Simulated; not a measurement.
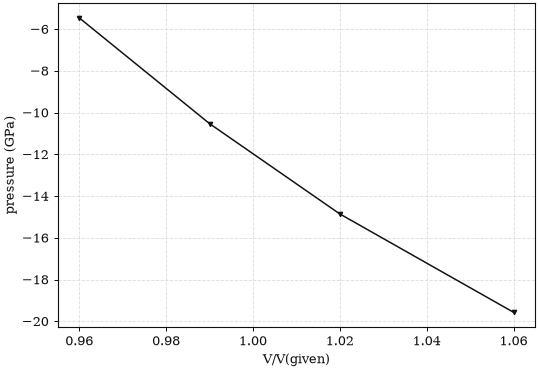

The picture above shows the pressure against V/V(given).

Computed with an electronic-structure code: periodic Kohn-Sham DFT of a crystal at fixed atoms, scaled to the stated factor times the given cell; pressure positive in compression. Level: LDA.

Question: For which of these solids was it computed?
A. LuN, Fm-3m (No. 225), 13.5 Å³/atom
B. ZnAg, Pm-3m (No. 221), 15.7 Å³/atom
C. HfN, Fm-3m (No. 225), 11.5 Å³/atom

Answer: A, LuN: pressure from −19.6 GPa to −5.5 GPa. The others give: HfN, pressure from −22.7 GPa to 9.1 GPa; ZnAg, pressure from −11.033 GPa to −1.672 GPa.

For HfN, limits of the calculation: PAW files made with PBE; no spin-orbit coupling on heavy atoms.

For LuN, limits of the calculation: PAW files made with PBE; no spin-orbit coupling on heavy atoms; small gap, it may come from the mesh; the volumes run don't bracket the minimum of the energy, so any equilibrium value is extrapolated.

For ZnAg, limits of the calculation: the volumes run don't bracket the minimum of the energy, so any equilibrium value is extrapolated.

Cost: 18 timed runs behind this (inputs of 2 atoms) took 2 to 17 s of wall time each (median 3 s), on one thread of AMD EPYC 7R43 (Zen 3) or Intel Xeon 6975P-C (Granite Rapids). The hosts were shared, and the program was a development build.
